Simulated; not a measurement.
## Two runs on TiO$_{2}$

System: TiO$_{2}$ (P2₁/c, 12 atoms in the cell).
Method of run A: DFT PBE, scalar-relativistic, plane waves, PAW, no spin polarisation.

The structure derives from a Materials Project entry. Text and figures count atoms from 1; the logs count them from 0 in places.

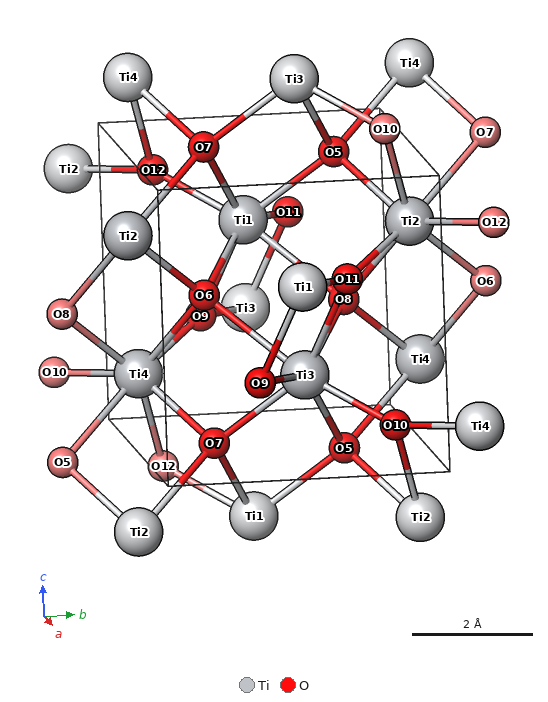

Fig. 1: The input geometry (ball-and-stick view of the cell of the calculation, seen slightly off an axis; neighbours outside the cell are drawn fainter; atoms are numbered from 1 in the order of the input). Near neighbours in the crystal (not all of them lie inside the picture): Ti has 7 O at 1.85 to 2.18 Å; O has 4 Ti at 1.98 to 2.18 Å; O has 3 Ti at 1.85 to 2.01 Å.

Input file, run A:
```yaml
crystal:
  lattice:
    - [4.7499252117, 0.0, -0.0011203416]
    - [0.0, 4.8248619155, 0.0]
    - [-0.8527789126, 0.0, 4.9046794143]
  atoms:
    - { symbol: Ti, position: [0.2781341284, 0.4453203122, 0.7142037375] }
    - { symbol: Ti, position: [0.7218658716, 0.9453203122, 0.7857962625] }
    - { symbol: Ti, position: [0.7218658716, 0.5546796878, 0.2857962625] }
    - { symbol: Ti, position: [0.2781341284, 0.0546796878, 0.2142037375] }
    - { symbol: O, position: [0.4439419289, 0.741599603, 0.967468344] }
    - { symbol: O, position: [0.5560580711, 0.241599603, 0.532531656] }
    - { symbol: O, position: [0.5560580711, 0.258400397, 0.032531656] }
    - { symbol: O, position: [0.4439419289, 0.758400397, 0.467468344] }
    - { symbol: O, position: [0.0648132888, 0.3259162123, 0.3480055227] }
    - { symbol: O, position: [0.9351867112, 0.8259162123, 0.1519944773] }
    - { symbol: O, position: [0.9351867112, 0.6740837877, 0.6519944773] }
    - { symbol: O, position: [0.0648132888, 0.1740837877, 0.8480055227] }
basis:
  ecutwfc: 420
kpoints:
  mp_grid: { grid: [6, 6, 6] }
hamiltonian:
  xc: pbe
scf:
  occupations: { method: gaussian, width: 0.02 }
output:
  forces: true
  stress: true
  eigenvalues: true
relax:
  adjacent_minimum: "off"
  f_tol: 0.01
  max_steps: 30
  cell: { stress_tol: 0.1, fix: [volume] }
```

Launched with:
```bash
dft run input.yaml --threads 2 --pin off --max-ram 5120MiB --backend cpu --events-out ev --progress --plain --runs-dir out
```

Hardware: 2 threads of Arm Neoverse V2, 24 GiB of memory available, shared host.

Output, shortened to warnings, some set-up lines, iterations and results (run A):
```
Basis set: ecut = 420 eV, 2193 PW (Γ), exchange–correlation on 64×72×72 points (8 copies of the dense FFT grid, shifted against one another)
Symmetry: 4 space group operations
k-points: 80 of 216
Initial density: superposition of atomic densities (neutral atoms: chi_scale 0, normalization atom), corrected by the library's trained network
[...]
SCF iter   1: F=—  HF=-14553.978998 eV  |F-HF|=—  |Δ(HF+E_count)|=         —  Δρ=7.85e-3  dr2=6.28e-2  ethr=1.77e-3  ⟨swp⟩=5.6  Hψ=17855  notcnv=0  defer=5
SCF iter   2: F=—  HF=-14553.975541 eV  |F-HF|=—  |Δ(HF+E_count)|=   3.46e-3  Δρ=4.94e-3  dr2=1.73e-2  ethr=6.54e-5  ⟨swp⟩=2.2  Hψ=8015  notcnv=0  defer=490
SCF iter   3: F=—  HF=-14553.973702 eV  |F-HF|=—  |Δ(HF+E_count)|=   1.84e-3  Δρ=2.05e-3  dr2=1.61e-3  ethr=1.80e-5  ⟨swp⟩=2.0  Hψ=6699  notcnv=0  defer=490
SCF iter   4: F=—  HF=-14553.975076 eV  |F-HF|=—  |Δ(HF+E_count)|=   1.37e-3  Δρ=8.38e-4  dr2=8.24e-4  ethr=1.68e-6  ⟨swp⟩=2.0  Hψ=6322  notcnv=0  defer=490
SCF iter   5: F=—  HF=-14553.975023 eV  |F-HF|=—  |Δ(HF+E_count)|=   5.34e-5  Δρ=1.54e-4  dr2=1.79e-5  ethr=8.58e-7  ⟨swp⟩=2.0  Hψ=6088  notcnv=0  defer=490
[... 65 lines ...]
SCF iter   4: F=—  HF=-14554.002631 eV  |F-HF|=—  |Δ(HF+E_count)|=   1.59e-8  Δρ=1.84e-6  dr2=2.31e-9  ethr=2.01e-10  ⟨swp⟩=2.0  Hψ=6480  notcnv=0
SCF iter   5: F=—  HF=-14554.002631 eV  |F-HF|=—  |Δ(HF+E_count)|=   4.52e-9  Δρ=1.10e-6  dr2=1.45e-9  ethr=1.00e-12  ⟨swp⟩=5.2  Hψ=16505  notcnv=0
SCF iter   6: F=-14554.002631 eV  HF=-14554.002631 eV  |F-HF|=1.27e-10  |Δ(HF+E_count)|=  6.08e-10  Δρ=3.47e-7  dr2=1.25e-10  ethr=1.00e-12  ⟨swp⟩=3.0  Hψ=16435  notcnv=0
SCF 9 converged in 6 iterations: F = -14554.002631 eV  dr2 = 1.25e-10
relax step   9: F+E_penalty+E_count = -14554.00263082 eV  Δ(F+E_penalty+E_count) = -5.806e-4 eV  max|allowed force component| = 1.917e-3 eV/Å  Δτ_max = 0.0000 Å  P = +11.165 …
basis re-selected at this cell: Δ(F+E_penalty+E_count) = -5.806e-4 eV, ΔP = +0.010 GPa vs the last step (what re-selecting the basis moved, of the pressure what is left beyond the Pulay correction that the steps carried, after the strain that the cell walked since its last selection, with what the …
SCF converged after 6 iterations
Free energy (F): -14554.002631 eV
Harris-Foulkes:  -14554.002631 eV  (|F-HF|=1.27e-10)
Internal energy: -14554.002631 eV  (E = F + TS)
E sigma→0 (E₀):  -14554.002631 eV
Fermi energy:    11.956906 eV
--- Per-component energies (eV) ---
  E_band       = -610.892148
  E_kinetic    = 2506.967697
  E_local      = -5546.674111  (includes V_loc(G=0)·N_el)
  E_nonlocal   = 395.434363
  E_hartree    = 2120.692530
  E_xc         = -989.469905
  E_vxc        = -1253.798217  (∫ρ·V_xc dr)
  E_paw        = -5445.887389  (= ΣΔE_a)
  E_vpaw       = -954.227238  (= ΣTr[D̂ρ^β])
  E_aug_tail   = 0.020231  (compensation charges beyond the density's cutoff)
  E_ewald      = -7595.086048
  E_smearing   = -0.000000  (= −TS)
  E_closure    = -0.000000  (closes the sum)
  Σ components = -14554.002631   (vs F -14554.002631, Δ=0.00e0)
--- Forces (eV/Å), atoms counted from 1 ---
  atom   1  Ti    -0.00098770    -0.00191746    -0.00081481
  atom   2  Ti     0.00098770    -0.00191746     0.00081481
  atom   3  Ti     0.00098770     0.00191746     0.00081481
  atom   4  Ti    -0.00098770     0.00191746    -0.00081481
  atom   5  O      0.00021532     0.00097589     0.00063715
  atom   6  O     -0.00021532     0.00097589    -0.00063715
  atom   7  O     -0.00021532    -0.00097589    -0.00063715
  atom   8  O      0.00021532    -0.00097589     0.00063715
  atom   9  O      0.00061176     0.00012432     0.00018459
  atom  10  O     -0.00061176     0.00012432    -0.00018459
  atom  11  O     -0.00061176    -0.00012432    -0.00018459
  atom  12  O      0.00061176    -0.00012432     0.00018459
  max |Σ_I F_I| component: 1.08e-19 eV/Å
--- Stress (GPa, compression-positive) ---
       11.101201       0.000000       0.033394
        0.000000      11.250772       0.000000
        0.033394       0.000000      11.143018
  P = ⅓ Tr σ = 11.1650 GPa (111.650 kbar)
--- Relaxed structure (8 steps of the walk, 7 accepted, 1 SCFs on fresh bases) ---
[...]
```

Run B used a changed input.

The two runs side by side:

| quantity | run A | run B |
| --- | --- | --- |
| outcome | converged | converged |
| free energy per atom (eV) | −1212.8336 | −1212.8300 |
| gap on the mesh (eV) | 2.21 | 2.22 |
| pressure (GPa) | 11.16 | 11.82 |
| largest force (eV/Å) | 0.002 | 0.001 |
| SCF iterations | 57 | 56 |
| irreducible k-points | 80 | 8 |
| wall time (shared host) | 2.1 min | 13 s |

What was changed in the input?

The change (lines with − go, lines with + come):
```diff
-  mp_grid: { grid: [6, 6, 6] }
+  mp_grid: { grid: [2, 2, 2] }
```

The free energy of run B is 3.5 meV per atom higher, which measures how much it depends on this numerical setting. The pressure goes from 11.16 to 11.82 GPa. The SCF takes 56 iterations over all geometry steps against 57. The irreducible k-points go from 80 to 8. On the same kind of shared host run B took about 0.1 times as long.

Output, shortened to warnings, some set-up lines, iterations and results (run B):
```
Basis set: ecut = 420 eV, 2193 PW (Γ), exchange–correlation on 64×72×72 points (8 copies of the dense FFT grid, shifted against one another)
Symmetry: 4 space group operations
k-points: 8
Initial density: superposition of atomic densities (neutral atoms: chi_scale 0, normalization atom), corrected by the library's trained network
[...]
SCF iter   1: F=—  HF=-14553.944037 eV  |F-HF|=—  |Δ(HF+E_count)|=         —  Δρ=7.69e-3  dr2=6.17e-2  ethr=1.77e-3  ⟨swp⟩=5.6  Hψ=1790  notcnv=0  defer=2
SCF iter   2: F=—  HF=-14553.940494 eV  |F-HF|=—  |Δ(HF+E_count)|=   3.54e-3  Δρ=4.83e-3  dr2=1.60e-2  ethr=6.43e-5  ⟨swp⟩=2.5  Hψ=820  notcnv=0  defer=41
SCF iter   3: F=—  HF=-14553.938905 eV  |F-HF|=—  |Δ(HF+E_count)|=   1.59e-3  Δρ=2.02e-3  dr2=1.68e-3  ethr=1.67e-5  ⟨swp⟩=2.0  Hψ=692  notcnv=0  defer=41
SCF iter   4: F=—  HF=-14553.940239 eV  |F-HF|=—  |Δ(HF+E_count)|=   1.33e-3  Δρ=8.50e-4  dr2=8.68e-4  ethr=1.75e-6  ⟨swp⟩=2.0  Hψ=638  notcnv=0  defer=41
SCF iter   5: F=—  HF=-14553.940171 eV  |F-HF|=—  |Δ(HF+E_count)|=   6.76e-5  Δρ=1.55e-4  dr2=1.98e-5  ethr=9.04e-7  ⟨swp⟩=2.0  Hψ=614  notcnv=0  defer=41
[... 64 lines ...]
SCF iter   2: F=—  HF=-14553.960425 eV  |F-HF|=—  |Δ(HF+E_count)|=   5.57e-5  Δρ=4.80e-5  dr2=1.42e-7  ethr=5.45e-10  ⟨swp⟩=2.0  Hψ=736  notcnv=0
SCF iter   3: F=—  HF=-14553.960441 eV  |F-HF|=—  |Δ(HF+E_count)|=   1.58e-5  Δρ=1.05e-5  dr2=1.09e-7  ethr=1.48e-10  ⟨swp⟩=2.0  Hψ=736  notcnv=0
SCF iter   4: F=-14553.960441 eV  HF=-14553.960441 eV  |F-HF|=1.40e-9  |Δ(HF+E_count)|=   2.07e-8  Δρ=1.17e-6  dr2=4.67e-10  ethr=1.00e-12  ⟨swp⟩=4.2  Hψ=2082  notcnv=0
SCF 9 converged in 4 iterations: F = -14553.960441 eV  dr2 = 4.67e-10
relax step   9: F+E_penalty+E_count = -14553.96044109 eV  Δ(F+E_penalty+E_count) = -7.567e-4 eV  max|allowed force component| = 1.192e-3 eV/Å  Δτ_max = 0.0000 Å  P = +11.820 …
basis re-selected at this cell: Δ(F+E_penalty+E_count) = -7.567e-4 eV, ΔP = +0.009 GPa vs the last step (what re-selecting the basis moved, of the pressure what is left beyond the Pulay correction that the steps carried, after the strain that the cell walked since its last selection, with what the …
SCF converged after 4 iterations
Free energy (F): -14553.960441 eV
Harris-Foulkes:  -14553.960441 eV  (|F-HF|=1.40e-9)
Internal energy: -14553.960441 eV  (E = F + TS)
E sigma→0 (E₀):  -14553.960441 eV
Fermi energy:    11.976232 eV
--- Per-component energies (eV) ---
  E_band       = -610.790821
  E_kinetic    = 2507.751914
  E_local      = -5556.943181  (includes V_loc(G=0)·N_el)
  E_nonlocal   = 395.576903
  E_hartree    = 2125.621981
  E_xc         = -989.595774
  E_vxc        = -1253.964518  (∫ρ·V_xc dr)
  E_paw        = -5446.076201  (= ΣΔE_a)
  E_vpaw       = -954.476742  (= ΣTr[D̂ρ^β])
  E_aug_tail   = 0.020261  (compensation charges beyond the density's cutoff)
  E_ewald      = -7590.316343
  E_smearing   = -0.000000  (= −TS)
  E_closure    = 0.000000  (closes the sum)
  Σ components = -14553.960441   (vs F -14553.960441, Δ=0.00e0)
--- Forces (eV/Å), atoms counted from 1 ---
  atom   1  Ti    -0.00007484    -0.00084605    -0.00051809
  atom   2  Ti     0.00007484    -0.00084605     0.00051809
  atom   3  Ti     0.00007484     0.00084605     0.00051809
  atom   4  Ti    -0.00007484     0.00084605    -0.00051809
  atom   5  O     -0.00001082     0.00119224     0.00013772
  atom   6  O      0.00001082     0.00119224    -0.00013772
  atom   7  O      0.00001082    -0.00119224    -0.00013772
  atom   8  O     -0.00001082    -0.00119224     0.00013772
  atom   9  O     -0.00013123    -0.00076756    -0.00003248
  atom  10  O      0.00013123    -0.00076756     0.00003248
  atom  11  O      0.00013123     0.00076756     0.00003248
  atom  12  O     -0.00013123     0.00076756    -0.00003248
  max |Σ_I F_I| component: 2.17e-19 eV/Å
--- Stress (GPa, compression-positive) ---
       11.768390       0.000000       0.032491
        0.000000      11.895247       0.000000
        0.032492       0.000000      11.797104
  P = ⅓ Tr σ = 11.8202 GPa (118.202 kbar)
--- Relaxed structure (8 steps of the walk, 7 accepted, 1 SCFs on fresh bases) ---
[...]
```

For run A: The cell is under a pressure of 11.2 GPa at this level, so it is not at its volume of zero pressure. For run B: These settings are looser than, or depart from, a standard set-up, so the numbers are not reference values for this system.
